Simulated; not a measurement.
System: Si$_{8}$NO$_{14}$ (cell charge +2, with a compensating background) (cell with a defect).

Input file:

```
crystal:
  lattice:
    - [-4.1773, -4.1773, 0.0]
    - [4.1773, -4.1773, 0.0]
    - [0.0, 0.0, 5.331]
  atoms:
    - { symbol: Si, position: [0.5, 0.5, 0.0] }
    - { symbol: Si, position: [0.0, 0.5, 0.25] }
    - { symbol: O, position: [0.19385, 0.5, 0.0] }
    - { symbol: O, position: [0.0, 0.19385, 0.25] }
    - { symbol: O, position: [0.80615, 0.5, 0.0] }
    - { symbol: O, position: [0.0, 0.80615, 0.25] }
    - { symbol: Si, position: [0.5, 0.5, 0.5] }
    - { symbol: Si, position: [0.0, 0.5, 0.75] }
    - { symbol: O, position: [0.19385, 0.5, 0.5] }
    - { symbol: O, position: [0.0, 0.19385, 0.75] }
    - { symbol: O, position: [0.80615, 0.5, 0.5] }
    - { symbol: O, position: [0.0, 0.80615, 0.75] }
    - { symbol: Si, position: [0.0, 0.0, 0.0] }
    - { symbol: Si, position: [0.5, 0.0, 0.25] }
    - { symbol: O, position: [0.69385, 0.0, 0.0] }
    - { symbol: O, position: [0.5, 0.69385, 0.25] }
    - { symbol: O, position: [0.30615, 0.0, 0.0] }
    - { symbol: O, position: [0.5, 0.30615, 0.25] }
    - { symbol: Si, position: [0.0, 0.0, 0.5] }
    - { symbol: Si, position: [0.5, 0.0, 0.75] }
    - { symbol: O, position: [0.69385, 0.0, 0.5] }
    - { symbol: "N", position: [0.5, 0.30615, 0.75], spin: 1.0 }
    - { symbol: O, position: [0.30615, 0.0, 0.5] }
magnetization:
  spin_polarized: true
total_charge: 2
basis:
  ecutwfc: 420.0
kpoints:
  mp_grid: { grid: [2, 2, 2] }
hamiltonian:
  xc: pbe
  pseudopotentials: { kind: paw, paw: { folder: soft_1 } }
scf:
  occupations: { method: fermi_dirac, width: 0.05 }
  lower_state_search: "off"
relax:
  f_tol: 0.03
  max_steps: 60
  adjacent_minimum: "off"
output:
  write_density: true
  write_potential: true
  elf: true
  volumetric_format: npy
```

Command:

```sh
dft run input.yaml --threads 2 --pin off --max-ram 5120MiB --backend cpu --events-out ev --progress --plain --runs-dir out
```

The fields are those of the run's last geometry, not of the input's.

PAW files of the earlier set (soft_1); spin-polarised.

The calculation used DFT PBE, scalar-relativistic, plane waves, PAW.

> What will maps of the valence pseudo-density, electron localisation function and spin density show?

Si–O (1.67 Å): ρ at the midpoint is about 1.1 e/Å³; the ELF peaks at about 0.85 between the atoms.
Si–N (1.69 Å): ρ at the midpoint is about 1.2 e/Å³; the ELF peaks at about 0.90 between the atoms.
Si–Si (2.42 Å): ρ is about 0.44 e/Å³ halfway; the ELF is about 0.20 at the midpoint; no shared electron pair shows on this line.
Si–O (1.75 Å): ρ at the midpoint is about 0.91 e/Å³; the ELF peaks at about 0.85 between the atoms.
The largest spin moments sit on N: +0.4 μB in one cell of 23 atoms: with much of the spin spread outside that site. The cell of the calculation (23 atoms) carries 0.8 μB of net spin moment.

> Metal or insulator at this level of theory?

It is metallic or semimetallic at this level of theory: no gap opens.

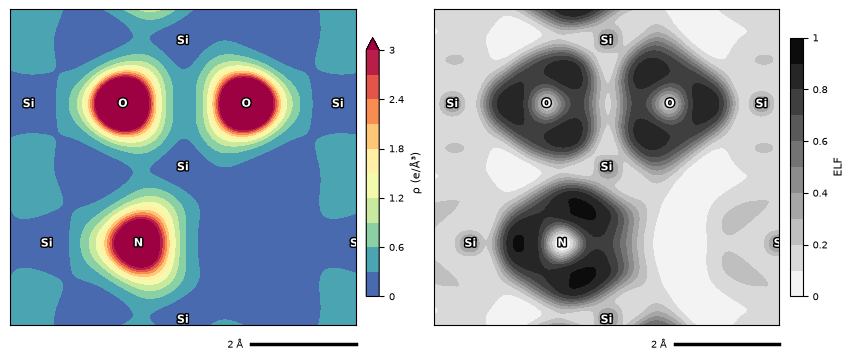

Computed valence pseudo-density and electron localisation function on the (100) plane of the calculation cell, in this order. 

The PBE relaxation behind this (23 atoms in its input) took 49 s (wall time) on 2 threads of Arm Neoverse V2, with a peak memory of 0.59 GiB. The host was shared, so the time is rough. The program was a development build.
